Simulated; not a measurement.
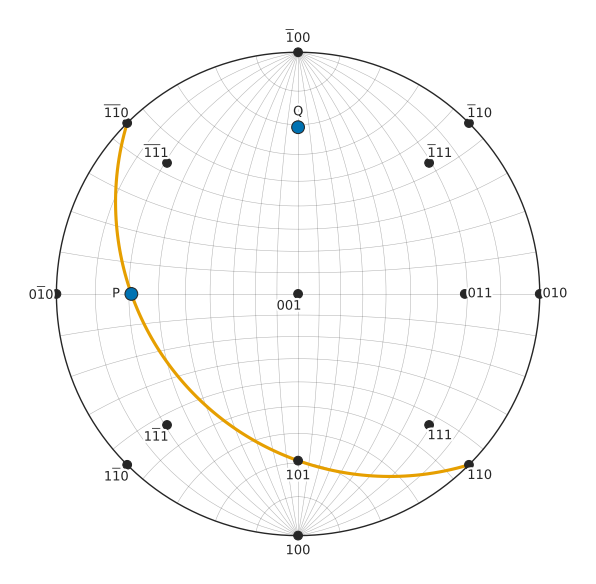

Stereographic projection of plane normals (upper hemisphere) centred on (0 0 1). Crystal: Al₂Os, the geometry relaxed at a target pressure of -3 GPa with DFT r2SCAN, scalar-relativistic, plane waves, PAW. Symmetry computed with spglib at a tolerance of 0.002 Å; standard conventional cell.

a = 3.173 Å, b = 3.173 Å, c = 8.352 Å, α = 90.00°, β = 90.00°, γ = 90.00°.

Q: Index the poles marked P, Q.

A: P is (0 −1 1), 69.2° from the centre; Q is (−1 0 1), 69.2° from the centre.

Q: Which zone does the coloured great circle trace?

A: The zone [1 −1 −1]: its poles satisfy h − k − l = 0.

Q: What is the angle between the normals of (0 0 1) and (−1 −1 0), and what are their d_hkl = 1/|g|?

A: 90.0°; d = 8.352 Å and 2.243 Å.

The run behind this (3 atoms in its input) took 1.9 min on one thread (processor not recorded). The program was a development build.
